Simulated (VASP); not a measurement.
System: MgO2, space group R-3m, 3 atoms in the primitive cell. The cell is scaled at fixed shape and fractional positions. At 10.39 Å³/atom, a = 3.210 Å, c = 10.482 Å (hexagonal axes). VASP; PBEsol, VASP PAW PBE potentials, release 64 (Mg, O), no spin polarisation, no spin-orbit coupling, 10×10×10 k mesh, 520 eV cutoff.

At 10.39 Å³/atom the lowest conduction levels at the points plotted lie 2.21 eV (Z), 3.45 eV (F), 4.11 eV (L) and 4.47 eV (Γ) above the valence top at Z.

Question: How does each level move from 9.77 Å³/atom to 11.01 Å³/atom?

Answer: Z falls by 0.72 eV, F falls by 0.65 eV, L falls by 0.60 eV and Γ falls by 0.43 eV. Straight lines against ln V have slopes of −6.0 eV at Z, −5.4 eV at F, −5.0 eV at L and −3.6 eV at Γ. The lowest is the one at Z, over the whole range, so among these points the gap stays direct.

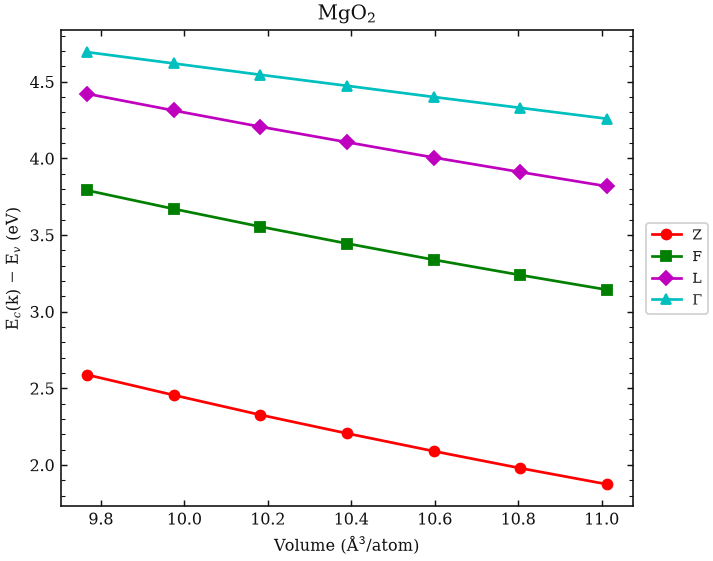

Lowest conduction level at each named k point, counted from the valence-band top at Z. In reduced coordinates of the cell that was run, Z is (0.5, 0.5, 0.5), F is (0.5, 0.5, 0) and L is (0.5, 0, 0).

```
       volume  Z (eV)  F (eV)  L (eV)  Γ (eV)
 9.77 Å³/atom    2.59    3.79    4.42    4.69
 9.97 Å³/atom    2.46    3.67    4.31    4.62
10.18 Å³/atom    2.33    3.56    4.21    4.55
10.39 Å³/atom    2.21    3.45    4.11    4.47
10.60 Å³/atom    2.09    3.34    4.01    4.40
10.81 Å³/atom    1.98    3.24    3.91    4.33
11.01 Å³/atom    1.87    3.14    3.82    4.26
```

The PAW data sets were made with another functional. LDA, GGA and most meta-GGA functionals understate gaps. The cell comes from a database of computed structures, and whether it is the stable form of this composition wasn't checked.

Wall-clock times with 3 atoms in the input: PBEsol equation of state (6 runs), 43 to 47 s each; PBEsol single point, 47 s. They ran on one MPI rank of Intel Xeon Platinum 8488C (Sapphire Rapids). Launch command: `mpirun -np 1 vasp_std > vasp.out`. Each time covers all that its run computed. The hosts were shared, so the times are rough.
